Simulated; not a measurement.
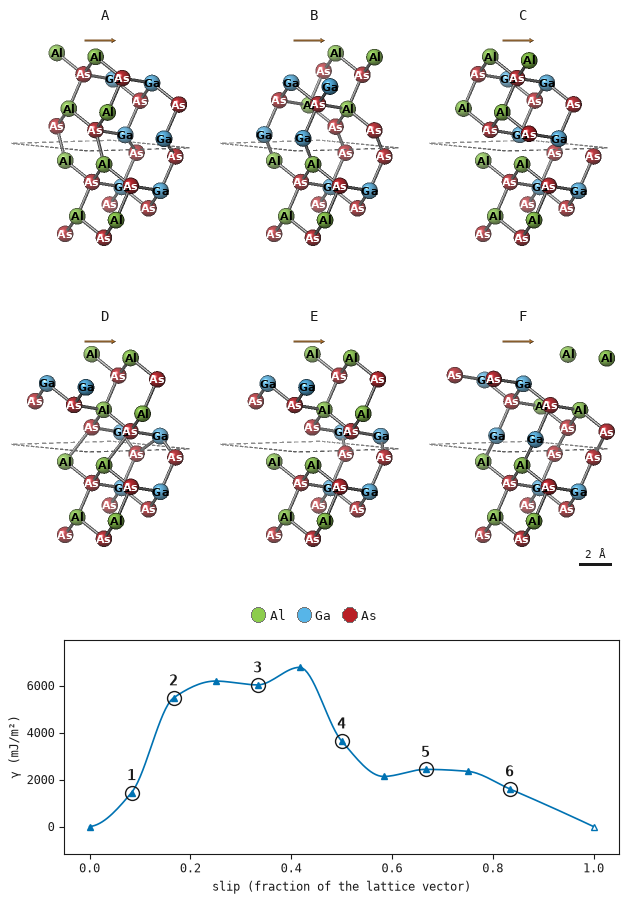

Energy scan for crystalline AlGaAs$_{2}$ (R3m), in which the crystal above a cut along the (0 1 −1) plane of the conventional cell (between a plane of As below and one of Ga above, 1.28 Å apart) is slid rigidly by fractions of an in-plane lattice vector 8.97 Å long (a generalised stacking fault). One cut stands in each cell, which starts 10.3 Å high; nothing is relaxed, and the dashed outline marks the cut, the arrow on top the direction of slip. The frames are shuffled; the numbered points of the plot belong to them. Hollow markers are points alike by symmetry, not computed again. Style: ball-and-stick. Shown: the layers on both sides of the cut, from the side, nearly along the cut plane.

Level of theory: DFT r2SCAN, scalar-relativistic, plane waves, PAW. Settings: plane-wave cutoff 500 eV; k-point mesh 7 × 4 × 3; occupations gaussian; smearing width 0.05 eV; no spin polarisation. Energies (free energies at the smearing named) are counted from the cell as listed in its source, which wasn't relaxed.

Match the frames to the points.

Answer. Point 1 is frame D (the slip 0.083, 1447 mJ/m²); 2 is frame E (the slip 0.167, 5479 mJ/m²); 3 is frame B (the slip 0.333, 6029 mJ/m²); 4 is frame F (the slip 0.50, 3645 mJ/m²); 5 is frame C (the slip 0.667, 2434 mJ/m²); 6 is frame A (the slip 0.833, 1607 mJ/m²). The curve starts and ends at zero, since a full lattice vector restores the crystal. Its highest computed point is 6777 mJ/m² at slip 0.417. The points are too sparse to place its extrema closely. Relaxation across the fault would lower the values. The band gap on the mesh, 1.34 eV in the reference, closes at 0.167, 0.25, 0.333, 0.417, 0.50, 0.583, 0.667, 0.75.

Cost: 11 of the runs behind this (r2SCAN single point; inputs of 12 atoms) took 89 s to 1.9 min of wall time each (median 99 s), on 2 threads of Intel Xeon at 2.7 GHz. Launch command: `dft run input.yaml --threads 2 --pin off --max-ram 5120MiB --backend cpu --events-out ev --progress --plain --runs-dir out`. The hosts were shared with other jobs. The program was a development build.
